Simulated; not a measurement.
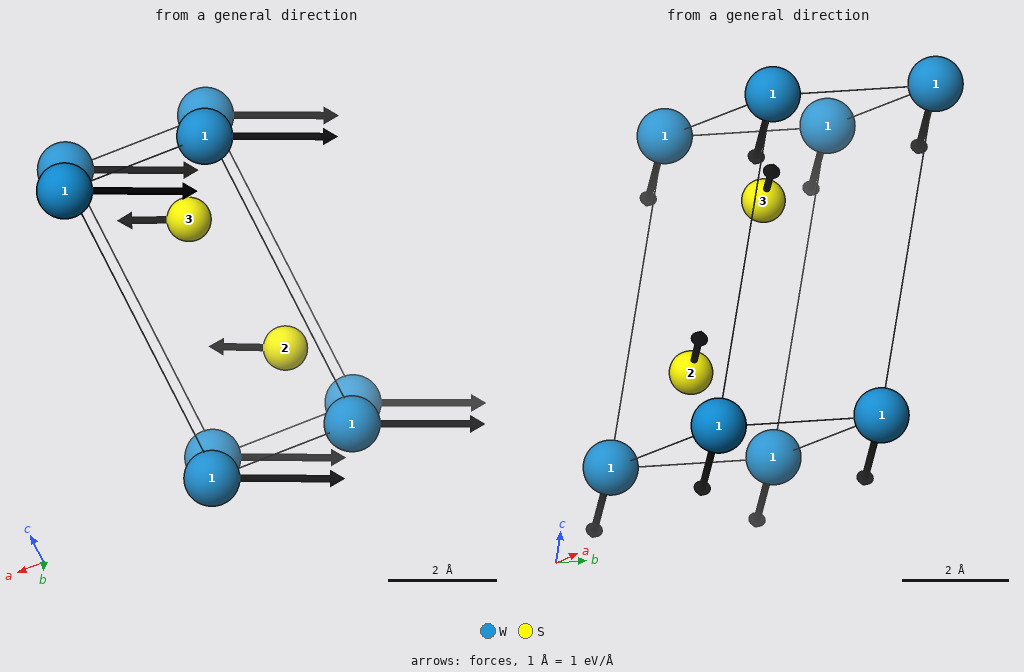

An orthographic spheres-only view of the structure, from two general directions. The frame is the cell (the run's own, in a reduced setting); atoms at its boundary are shown with their periodic copies. The arrows are the computed forces on the atoms.

System: WS2. All computed values are from DFT PBEsol, scalar-relativistic, plane waves, PAW. Settings: cutoff 420 eV, k-points about 0.19 Å⁻¹ apart, Gaussian smearing of 0.02 eV, no spin polarisation.

> Would an optimiser stop at this geometry?

No. The atoms still feel forces of up to about 2 eV/Å, far above a usual threshold of 0.01 to 0.03 eV/Å.

> Name the atom under the greatest force.

W1, about 2 eV/Å.

> Mean force by element?

Mean magnitudes: about W 2 eV/Å, S 0.99 eV/Å.

Its origin is a structure as deposited in the Crystallography Open Database. The cell was then strained or its atoms displaced on purpose. It was run through an electronic-structure code as a DFT input.

Cost: the PBEsol single point behind this (3 atoms in its input) needed 34 s of wall time on one thread (processor not recorded). The program was a development build.
